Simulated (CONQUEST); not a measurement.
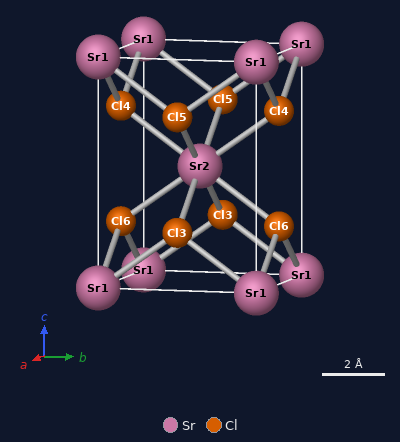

The input geometry (ball-and-stick view of the cell of the calculation, seen slightly off an axis; atoms are numbered from 1 in the order of the input).

SrCl₂: molecular dynamics (part 1 of 4)

System: SrCl₂ (Fm-3m, 6 atoms in the cell).
Method: Kohn-Sham DFT of a periodic cell, revPBE, PseudoDojo NC PBE, no spin polarisation (CONQUEST 1.3).

The structure derives from an entry of the Crystallography Open Database. The geometry was changed: volume scaled by 1.25.

### Input
```
IO.Title SrCl2
IO.Coordinates coords.dat
IO.FractionalAtomicCoords F
IO.Iprint 2
IO.Iprint_init 1
General.NumberOfSpecies 2
General.PseudopotentialType hamann
General.FunctionalType 102
General.DifferentFunctional T
AtomMove.TypeOfRun md
Grid.GridCutoff 60
DM.SolutionMethod diagon
Diag.MPMesh T
Diag.GammaCentred T
Diag.MPMeshX 3
Diag.MPMeshY 3
Diag.MPMeshZ 2
Diag.kT 0.00367493
minE.SCTolerance 1e-5
Diag.SmearingType 1
Diag.MPOrder 2
SC.MaxIters 100
IO.AtomChargeOutput T
SC.MaxPulay 2
SC.LinearMixingFactor 0.3
AtomMove.NumSteps 20
AtomMove.WriteExtXYZ T
AtomMove.OutputFreq 1
AtomMove.WriteXSF F
AtomMove.IonTemperature 600
AtomMove.Timestep 1
MD.Ensemble nve
General.RNGSeed 586
%block ChemicalSpeciesLabel
1 87.620 Sr
2 35.450 Cl
%endblock
```

Hardware: 1 thread of Intel Xeon (Granite Rapids), 16 GiB of memory available, shared host.

Launched with:
```bash
Conquest
```

### Output
```
Simulation cell dimensions:    10.0424 a0 x    10.0424 a0 x    14.2021 a0

      Atomic coordinates (a0)
         Atom         X         Y         Z  Species
            1    0.0000    0.0000    0.0000        1
            2    5.0212    5.0212    7.1010        1
            3    0.0000    5.0212    3.5505        2
            4    5.0212    0.0000   10.6516        2
            5    0.0000    5.0212   10.6516        2
            6    5.0212    0.0000    3.5505        2

         Monkhorst-Pack mesh:   3 x   3 x   2 gamma-centred
        This calculation includes non-local pseudopotentials,
         with a maximum core radius of     10.09830799

    Job title: SrCl2
    Job to be run: NVE MD run for    20 steps
      Initial ion temperature:   600.000K

    Ground state search:
      Support functions represented with PAO basis
      1:1 PAO to SF mapping
      Non-spin-polarised electrons
      Solving for the K matrix using diagonalisation
      Using order  2 Methfessel-Paxton smearing

    Integration grid size:     36 x   36 x   60

    Integration grid spacing:  0.279 a0 x 0.279 a0 x 0.237 a0

    Number of species:  2
    --------------------------------------------------------
    |   #  mass (au)  Charge (e)  SF Rad (a0)  NSF  Label  |
    --------------------------------------------------------
    |   1     87.620      10.000       10.600   13  Sr     |
    |   2     35.450       7.000        6.137    9  Cl     |
    --------------------------------------------------------
          SCF tolerance:                 0.00001000
          SCF iterations:               100

    The functional used will be GGA revPBE98

           radial cut-off to be used is taken to be max PAO cut-off radius for this species:   10.098308

           greatest ang. mom. for making density from PAOs:  2

           radial cut-off to be used is taken to be max PAO cut-off radius for this species:    5.590663

           greatest ang. mom. for making density from PAOs:  2
    Minimum blocs/proc is     1215. Maximum blocs/proc is     1215
    set_atom_dens: In set_atomic_density, electrons :      48.000000000000
 matrix_size & matrix_size_padH =           62          62

    Screened ion int: energy:     -97.895565298926 Ha

    md_run: starting MD run with     20 steps
    init_md: MD ensemble is nve
    init_vel: initial kinetic energy is     600.000 K
    init_thermo: starting
    init_thermo: Thermostat type: none
    init_thermo: Extended system: F
    init_baro:Barostat type:   none
    init_baro:Extended system: F
      PulayMixSC: Starting Pulay mixing, A_up =  0.300 A_dn =  0.300
      PulayMixSC: Spin non-polarised calculation.
          Harris-Foulkes Energy            :      -134.668939122391919 Ha
          Free Energy (E-TS)               :      -134.668910788696110 Ha
      PulayMixSC: Pulay iteration     1 residual:              0.17737E-02
          Harris-Foulkes Energy            :      -134.647317270510172 Ha
          Free Energy (E-TS)               :      -134.647295753027350 Ha
      PulayMixSC: Pulay iteration     2 residual:              0.88872E-03
          Harris-Foulkes Energy            :      -134.644877390237809 Ha
          Free Energy (E-TS)               :      -134.644854914180229 Ha
      PulayMixSC: Pulay iteration     3 residual:              0.31107E-03
          Harris-Foulkes Energy            :      -134.645468208432021 Ha
          Free Energy (E-TS)               :      -134.645446241998087 Ha
      PulayMixSC: Pulay iteration     4 residual:              0.20955E-03
          Harris-Foulkes Energy            :      -134.645986221379246 Ha
          Free Energy (E-TS)               :      -134.645965257464042 Ha
      PulayMixSC: Pulay iteration     5 residual:              0.10504E-04
          Harris-Foulkes Energy            :      -134.645986536717942 Ha
          Free Energy (E-TS)               :      -134.645965512553772 Ha
      PulayMixSC: Pulay iteration     6 residual:              0.69439E-05
      PulayMixSC: Reached SCF tolerance of  0.69439E-05 after      6 iterations
      | Number of electrons      =        48.000051
      | GS Energy with kT -> 0   =      -134.645970768594822 Ha
      | Free Energy as E-TS      =      -134.645965512553772 Ha
      |* Harris-Foulkes energy   =      -134.645986536717942 Ha
      |* DFT total energy        =      -134.645986106118357 Ha

      force: Maximum force :        0.00000000(Ha/a0) on atom         2 in z direction
      force: Force Residual:        0.00000000 Ha/a0
      force: Total stress:          3.09772708     3.09772708     3.11445950 GPa
      force: Average pressure:     -3.10330455 GPa

      get_E_and_F: Change in energy during last step of electronic optimisation: -0.31534E-06

    MD step:      0 KE:         0.01710053 Ha IntEnergy:        -134.64598654 Ha TotalEnergy:        -134.62888600 Ha
    Ionic temperature       :    600.00000000 K
    write_md_data: starting

    md_run: iteration     1
    integrate_pt: first call
    update_pos_and_box: starting

    Screened ion int: energy:     -97.895520610780 Ha

      PulayMixSC: Starting Pulay mixing, A_up =  0.300 A_dn =  0.300
      PulayMixSC: Spin non-polarised calculation.
          Harris-Foulkes Energy            :      -134.645983451485165 Ha
          Free Energy (E-TS)               :      -134.645962328302289 Ha
      PulayMixSC: Pulay iteration     1 residual:              0.80111E-05
      PulayMixSC: reached SCF residual of  0.80111E-05 after      1 iterations
      | Number of electrons      =        48.000000
      | GS Energy with kT -> 0   =      -134.645967609097994 Ha
      | Free Energy as E-TS      =      -134.645962328302289 Ha
      |* Harris-Foulkes energy   =      -134.645983451485165 Ha
      |* DFT total energy        =      -134.645982918897175 Ha

      force: Maximum force :        0.00226389(Ha/a0) on atom         4 in x direction
      force: Force Residual:        0.00170408 Ha/a0
      force: Total stress:          3.22015466     3.21192078     3.24987331 GPa
      force: Average pressure:     -3.22731625 GPa

      get_E_and_F: Change in energy during last step of electronic optimisation: -0.13465E+03
    integrate_pt: second call

    MD step:      1 KE:         0.01714513 Ha IntEnergy:        -134.64598345 Ha TotalEnergy:        -134.62883832 Ha
    Ionic temperature       :    601.56482411 K
    Maximum force:               0.00226389 Ha/a0
    Force Residual:              0.00170408 Ha/a0
    Energy change:               0.00000309 Ha
    Conserved quantity H'   :   -134.62883832 Ha
    Components of conserved quantity
    Kinetic energy          :      0.01714513 Ha
    Potential energy        :   -134.64598345 Ha

      Simulation cell dimensions:    10.0424 a0 x    10.0424 a0 x    14.2021 a0

      Atomic coordinates (a0)
         Atom         X         Y         Z  Species
            1    0.0121    0.0016   14.2002        1
            2    5.0132    5.0219    7.1021        1
            3    0.0061    5.0202    3.5462        2
            4    5.0114    0.0033   10.6580        2
            5   10.0381    5.0204   10.6450        2
            6    5.0192   10.0353    3.5572        2
    get_T_and_KE: KE:     0.017145 Ha
    get_T_and_KE: T:    601.564781 K
    get_P_and_stress:  P:    -2.992526 GPa
    get_P_and_stress: PV:     0.000000 Ha
    write_md_data: starting

    md_run: iteration     2
    integrate_pt: first call
    update_pos_and_box: starting

    Screened ion int: energy:     -97.895385553491 Ha

      PulayMixSC: Starting Pulay mixing, A_up =  0.300 A_dn =  0.300
      PulayMixSC: Spin non-polarised calculation.
          Harris-Foulkes Energy            :      -134.645975444588970 Ha
          Free Energy (E-TS)               :      -134.645954183138315 Ha
      PulayMixSC: Pulay iteration     1 residual:              0.48299E-05
      PulayMixSC: reached SCF residual of  0.48299E-05 after      1 iterations
      | Number of electrons      =        48.000000
      | GS Energy with kT -> 0   =      -134.645959498500986 Ha
      | Free Energy as E-TS      =      -134.645954183138315 Ha
      |* Harris-Foulkes energy   =      -134.645975444588970 Ha
      |* DFT total energy        =      -134.645975378782595 Ha

      force: Maximum force :        0.00076181(Ha/a0) on atom         4 in z direction
      force: Force Residual:        0.00066913 Ha/a0
      force: Total stress:          3.20887464     3.20714900     3.23028903 GPa
      force: Average pressure:     -3.21543756 GPa

      get_E_and_F: Change in energy during last step of electronic optimisation: -0.13465E+03
    integrate_pt: second call

    MD step:      2 KE:         0.01719290 Ha IntEnergy:        -134.64597544 Ha TotalEnergy:        -134.62878255 Ha
    Ionic temperature       :    603.24081956 K
    Maximum force:               0.00076181 Ha/a0
    Force Residual:              0.00066913 Ha/a0
    Energy change:               0.00000801 Ha
    Conserved quantity H'   :   -134.62878255 Ha
    Components of conserved quantity
    Kinetic energy          :      0.01719290 Ha
    Potential energy        :   -134.64597544 Ha

      Simulation cell dimensions:    10.0424 a0 x    10.0424 a0 x    14.2021 a0

      Atomic coordinates (a0)
         Atom         X         Y         Z  Species
            1    0.0242    0.0031   14.1983        1
            2    5.0051    5.0227    7.1031        1
            3    0.0122    5.0192    3.5419        2
            4    5.0015    0.0066   10.6644        2
            5   10.0339    5.0196   10.6383        2
            6    5.0171   10.0281    3.5638        2
    get_T_and_KE: KE:     0.017193 Ha
    get_T_and_KE: T:    603.240774 K
    get_P_and_stress:  P:    -2.979993 GPa
    get_P_and_stress: PV:     0.000000 Ha
    write_md_data: starting

    md_run: iteration     3
    integrate_pt: first call
    update_pos_and_box: starting

    Screened ion int: energy:     -97.895159722157 Ha

      PulayMixSC: Starting Pulay mixing, A_up =  0.300 A_dn =  0.300
      PulayMixSC: Spin non-polarised calculation.
          Harris-Foulkes Energy            :      -134.645965809737532 Ha
          Free Energy (E-TS)               :      -134.645944459462100 Ha
      PulayMixSC: Pulay iteration     1 residual:              0.98304E-05
      PulayMixSC: reached SCF residual of  0.98304E-05 after      1 iterations
      | Number of electrons      =        48.000000
      | GS Energy with kT -> 0   =      -134.645949797030966 Ha
      | Free Energy as E-TS      =      -134.645944459462100 Ha
      |* Harris-Foulkes energy   =      -134.645965809737532 Ha
      |* DFT total energy        =      -134.645964650613621 Ha

      force: Maximum force :        0.00251925(Ha/a0) on atom         4 in x direction
      force: Force Residual:        0.00212884 Ha/a0
      force: Total stress:          3.19898213     3.20415154     3.21966776 GPa
      force: Average pressure:     -3.20760048 GPa

      get_E_and_F: Change in energy during last step of electronic optimisation: -0.13465E+03
    integrate_pt: second call

    MD step:      3 KE:         0.01724585 Ha IntEnergy:        -134.64596581 Ha TotalEnergy:        -134.62871996 Ha
    Ionic temperature       :    605.09873042 K
    Maximum force:               0.00251925 Ha/a0
    Force Residual:              0.00212884 Ha/a0
    Energy change:               0.00000963 Ha
    Conserved quantity H'   :   -134.62871996 Ha
    Components of conserved quantity
    Kinetic energy          :      0.01724585 Ha
    Potential energy        :   -134.64596581 Ha

      Simulation cell dimensions:    10.0424 a0 x    10.0424 a0 x    14.2021 a0

      Atomic coordinates (a0)
         Atom         X         Y         Z  Species
            1    0.0363    0.0047   14.1964        1
            2    4.9971    5.0234    7.1042        1
            3    0.0184    5.0181    3.5376        2
            4    4.9917    0.0099   10.6709        2
            5   10.0296    5.0189   10.6317        2
            6    5.0151   10.0210    3.5705        2
    get_T_and_KE: KE:     0.017246 Ha
    get_T_and_KE: T:    605.098689 K
    get_P_and_stress:  P:    -2.971431 GPa
    get_P_and_stress: PV:     0.000000 Ha
    write_md_data: starting

    md_run: iteration     4
    integrate_pt: first call
    update_pos_and_box: starting

    Screened ion int: energy:     -97.894840892889 Ha

      PulayMixSC: Starting Pulay mixing, A_up =  0.300 A_dn =  0.300
      PulayMixSC: Spin non-polarised calculation.
          Harris-Foulkes Energy            :      -134.645955207833538 Ha
          Free Energy (E-TS)               :      -134.645933391835996 Ha
      PulayMixSC: Pulay iteration     1 residual:              0.74329E-05
      PulayMixSC: reached SCF residual of  0.74329E-05 after      1 iterations
      | Number of electrons      =        48.000000
      | GS Energy with kT -> 0   =      -134.645938845835389 Ha
      | Free Energy as E-TS      =      -134.645933391835996 Ha
      |* Harris-Foulkes energy   =      -134.645955207833538 Ha
      |* DFT total energy        =      -134.645954254251450 Ha

      force: Maximum force :        0.00198830(Ha/a0) on atom         3 in z direction
      force: Force Residual:        0.00187296 Ha/a0
      force: Total stress:          3.18965309     3.20117279     3.21699990 GPa
      force: Average pressure:     -3.20260859 GPa

      get_E_and_F: Change in energy during last step of electronic optimisation: -0.13465E+03
    integrate_pt: second call

    MD step:      4 KE:         0.01728613 Ha IntEnergy:        -134.64595521 Ha TotalEnergy:        -134.62866908 Ha
    Ionic temperature       :    606.51204040 K
    Maximum force:               0.00198830 Ha/a0
    Force Residual:              0.00187296 Ha/a0
    Energy change:               0.00001060 Ha
    Conserved quantity H'   :   -134.62866908 Ha
    Components of conserved quantity
    Kinetic energy          :      0.01728613 Ha
    Potential energy        :   -134.64595521 Ha

      Simulation cell dimensions:    10.0424 a0 x    10.0424 a0 x    14.2021 a0

      Atomic coordinates (a0)
         Atom         X         Y         Z  Species
            1    0.0484    0.0062   14.1945        1
            2    4.9890    5.0241    7.1052        1
            3    0.0246    5.0171    3.5332        2
            4    4.9818    0.0132   10.6773        2
            5   10.0253    5.0181   10.6250        2
            6    5.0130   10.0138    3.5772        2
    get_T_and_KE: KE:     0.017286 Ha
    get_T_and_KE: T:    606.512021 K
    get_P_and_stress:  P:    -2.965887 GPa
    get_P_and_stress: PV:     0.000000 Ha
    write_md_data: starting

    md_run: iteration     5
    integrate_pt: first call
    update_pos_and_box: starting

    Screened ion int: energy:     -97.894430403544 Ha

      PulayMixSC: Starting Pulay mixing, A_up =  0.300 A_dn =  0.300
      PulayMixSC: Spin non-polarised calculation.
          Harris-Foulkes Energy            :      -134.645943498627304 Ha
          Free Energy (E-TS)               :      -134.645921361276464 Ha
      PulayMixSC: Pulay iteration     1 residual:              0.15830E-04
          Harris-Foulkes Energy            :      -134.645941801073320 Ha
          Free Energy (E-TS)               :      -134.645919490738635 Ha
      PulayMixSC: Pulay iteration     2 residual:              0.52939E-05
      PulayMixSC: Reached SCF tolerance of  0.52939E-05 after      2 iterations
      | Number of electrons      =        48.000014
      | GS Energy with kT -> 0   =      -134.645925068322299 Ha
      | Free Energy as E-TS      =      -134.645919490738635 Ha
      |* Harris-Foulkes energy   =      -134.645941801073320 Ha
      |* DFT total energy        =      -134.645941568465190 Ha

      force: Maximum force :        0.00101943(Ha/a0) on atom         6 in z direction
      force: Force Residual:        0.00099730 Ha/a0
      force: Total stress:          3.18520383     3.19945452     3.21522028 GPa
      force: Average pressure:     -3.19995954 GPa

      get_E_and_F: Change in energy during last step of electronic optimisation:  0.16976E-05
    integrate_pt: second call
```
